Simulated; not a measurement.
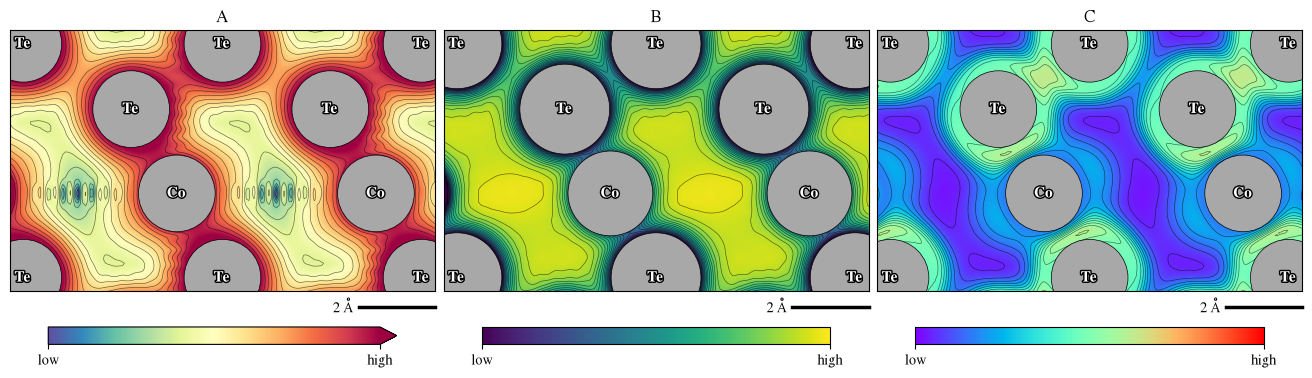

CoTe2: 3 fields on the (001) plane of the conventional cell, with unlabelled colour scales. Grey discs cover the atomic cores.

Space group Pnnm; the program warned that a starting moment wasn't kept; spin-polarised, but the moments vanished.

Theory: Kohn-Sham DFT of a periodic cell, PBEsol with D4, built-in PAW.

```
CELL_PARAMETERS angstrom
5.22729 0.00000 0.00000
0.00000 6.14099 0.00000
0.00000 0.00000 3.83310
ATOMIC_POSITIONS crystal
Te 0.72919 0.13966 0.50000
Te 0.77081 0.63966 0.00000
Te 0.27081 0.86034 0.50000
Te 0.22919 0.36034 0.00000
Co 0.50000 0.50000 0.50000
Co 0.00000 0.00000 0.00000
```

Question: The panels show electron localisation function, electrostatic potential energy of an electron and valence pseudo-density in some order. Assign them.

Answer: Panel A: valence pseudo-density. Panel B: electrostatic potential energy of an electron (low next to the atoms, rising into the space between them). Panel C: electron localisation function. From the grid: Co–Te (2.52 Å): the density is about 0.48 e/Å³ at the midpoint; the ELF is about 0.55 at the midpoint. Te–Te (2.95 Å): the density is about 0.33 e/Å³ at the midpoint; the ELF peaks at about 0.65 between the atoms.

Time and hardware: the PBEsol+D4 cell relaxation behind this (6 atoms in its input) took 2.1 min (wall time) on 2 threads of Arm Neoverse V2, with a peak memory of 0.72 GiB. Launch command: `dft run input.yaml --threads 2 --pin off --max-ram 5632MiB --backend cpu --events-out ev --progress --plain --runs-dir out`. The host was shared with other jobs. The program was a development build.
